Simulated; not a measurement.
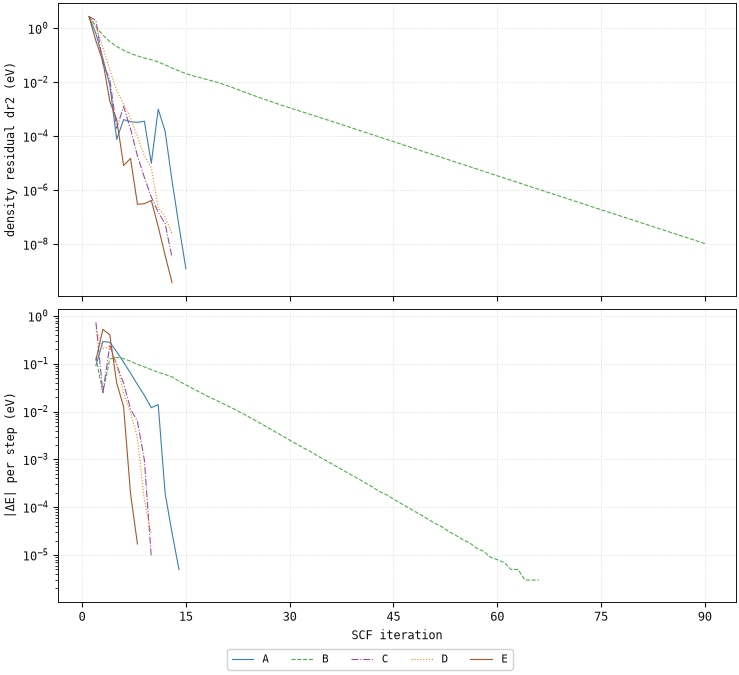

Convergence of one system under several settings.
The run: VO (Fm-3m, 2 atoms in the cell; far from its equilibrium volume), by DFT, PBE+U, PAW, plane waves, scalar-relativistic; cutoff 420 eV, 8×8×8 k-mesh, Fermi–Dirac smearing of 0.05 eV, collinear spins, U = 3.25 eV on V d.

A: default SCF settings
B: linear mixing, beta 0.1, no preconditioner
C: Broyden, beta 0.5, history 4, no preconditioner
D: Broyden, beta 0.5, preconditioner kerker_dos
E: Broyden, beta 0.4, magnetisation mixing 0.4

Question: Which runs converged, and in how many iterations?

Answer: Run C converged in 13 iterations. Run D converged in 13 iterations. Run E converged in 13 iterations. Run A converged in 15 iterations. Run B converged in 90 iterations.

The converged runs agree in energy within 1 meV per atom.

Timing: 5 timed runs behind this (inputs of 2 atoms) took 0.81 to 1.9 s of wall time each (median 0.86 s), on 2 threads of Intel Xeon 6975P-C (Granite Rapids). The hosts were shared, so the times are rough. The program was a development build.
